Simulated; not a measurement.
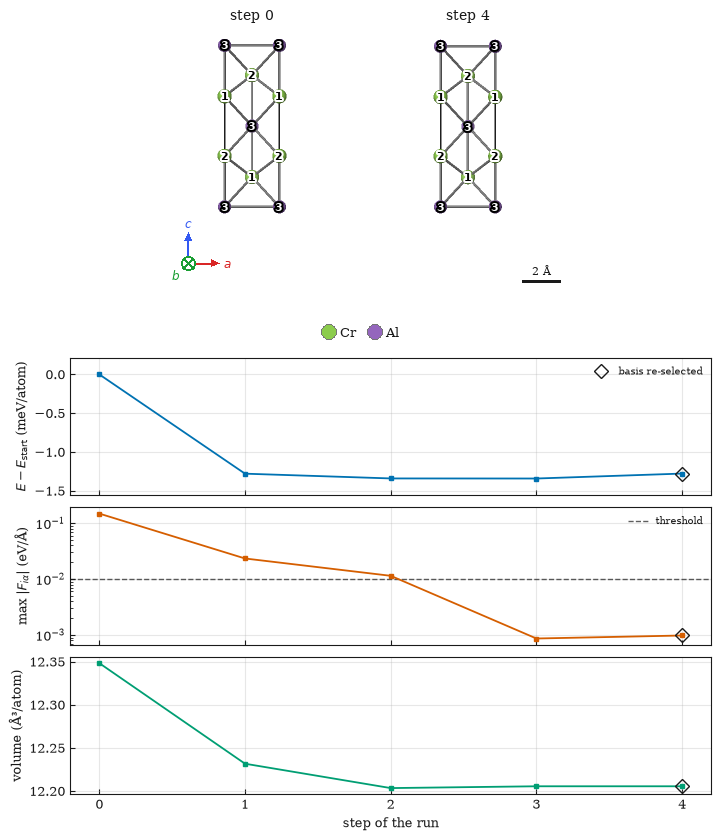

First and last geometry of a relaxation of crystalline AlCr2 (set up in I4/mmm), with the history of the run. The picture is a ball-and-stick view of the conventional cell (2 times the calculation's cell), seen along the b axis. Lengths and directions refer to the drawn axes.

The run lets cell and atoms move.

All numbers below come from Kohn-Sham DFT of a periodic cell, PBEsol, built-in PAW.

Input file:
```yaml
crystal:
  lattice:
    - [-1.465389668, 1.465389668, 4.3128422586]
    - [1.465389668, -1.465389668, 4.3128422586]
    - [1.465389668, 1.465389668, -4.3128422586]
  atoms:
    - { symbol: Cr, position: [0.68450727, 0.68450727, 0.0], spin: 3.0 }
    - { symbol: Cr, position: [0.31549273, 0.31549273, 0.0], spin: 3.0 }
    - { symbol: Al, position: [0.0, 0.0, 0.0] }
hamiltonian:
  xc: pbesol
  pseudopotentials: { kind: paw }
magnetization:
  spin_polarized: true
kpoints:
  mp_grid: { grid: [13, 13, 13] }
scf:
  occupations: { method: fermi_dirac, width: 0.05 }
output:
  forces: true
  stress: true
  write_density: true
  write_potential: true
  elf: true
  volumetric_format: npy
relax:
  f_tol: 0.01
  max_steps: 40
  cell: { stress_tol: 0.05 }
```

Command:
```bash
dft run input.yaml --threads 2 --pin off --max-ram 5632MiB --backend cpu --events-out ev --progress --plain --runs-dir out
```

> Read the history and describe the run.

It converged. Over 3 accepted moves (4 points after the start) the energy falls by 1.3 meV per atom. The largest force component goes from 0.15 to 0.00098 eV/Å. The pressure goes from −2.45 to 0.00 GPa. At 1 point the geometry stayed and the basis and grid were re-selected for the new cell (energy shift of 0.1 meV per atom at most each time). No atom moves by more than 0.005 Å relative to the cell. Cell: a = b 2.931 → 2.923 Å (−0.3 %), c 8.626 → 8.574 Å (−0.6 %). Volume −1.2 %. Some distances before and after: Cr1–Al3 2.721 → 2.703 Å, Cr1–Cr2 2.360 → 2.350 Å, Cr1–Al3 (another image) 2.613 → 2.604 Å, Al3–Al3 2.931 → 2.923 Å. The space group stays I4/mmm (No. 139). The program noted that the starting moments weren't kept. The run took 34 s on 2 threads of AMD EPYC 9R14 (Zen 4) (shared host), peak memory 0.68 GiB.

Limits of the set-up: only the magnetic order of this start and cell was tried (total moment 0.0 μB per cell).
